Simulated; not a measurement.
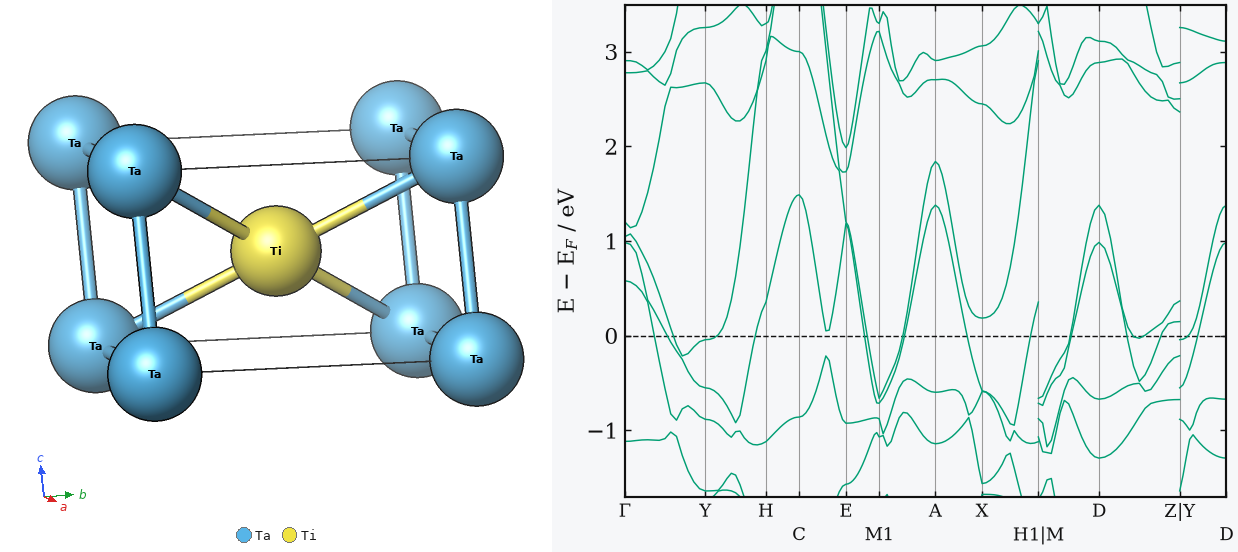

Band structure, beside the structure. Energies are counted from the Fermi level.

System: TiTa, space group P2/m, close to Cmmm, 2 atoms in the cell.

```
Ta Ti
1.0
     1.67883   -2.33015    0.00000
     1.58693    2.26484    0.00000
     0.00000    0.00000    4.68413
Ta Ti
1 1
Cartesian
  0.0000 0.0000 0.0000
  1.6329 -0.0327 2.3421
```

PBEsol, built-in PAW, no spin polarisation, no spin-orbit coupling, 8×9×5 k mesh, 420 eV cutoff, Fermi-Dirac smearing of 0.05 eV.

**Is there a gap at the Fermi level?**

A metal: bands cross the Fermi level along this path.

**Which levels at E lie nearest to the Fermi level?**

At E the nearest levels lie 0.93 eV below and 1.19 eV above the Fermi level.

Spin-orbit coupling is left out, which matters for Ta. The PAW data sets were made with another functional. With so many states at the Fermi level a magnetic or distorted state may lie lower. The k mesh is thin for a metal, so its Fermi level is uncertain. The cell is under a strain of −4 % (shear). The cell is at −5 GPa in this functional. The cell comes from a database of computed structures, and whether it is the stable form of this composition wasn't checked. Bands are joined in order of energy, so crossings between the computed points show as kinks or gaps. In reduced coordinates of the cell that was run, Y is (0.5, 0, 0), H is (0.631, −0.383, 0), C is (0.5, −0.5, 0), E is (0.5, −0.5, 0.5), M1 is (0.369, −0.617, 0.5), A is (0, −0.5, 0.5), X is (0, −0.5, 0), H1 is (0.369, −0.617, 0), M is (0.631, −0.383, 0.5), D is (0.5, 0, 0.5) and Z is (0, 0, 0.5).

Run time: the PBEsol band structure behind this (2 atoms in its input) needed 8.9 s of wall time on 2 threads of Intel Xeon at 2.5 GHz (Skylake/Cascade Lake), with a peak memory of 0.38 GiB. The command was `dft run input.yaml --threads 2 --pin off --max-ram 5632MiB --backend cpu --events-out ev --progress --plain --runs-dir out`. The host was shared with other jobs. The program was a development build.
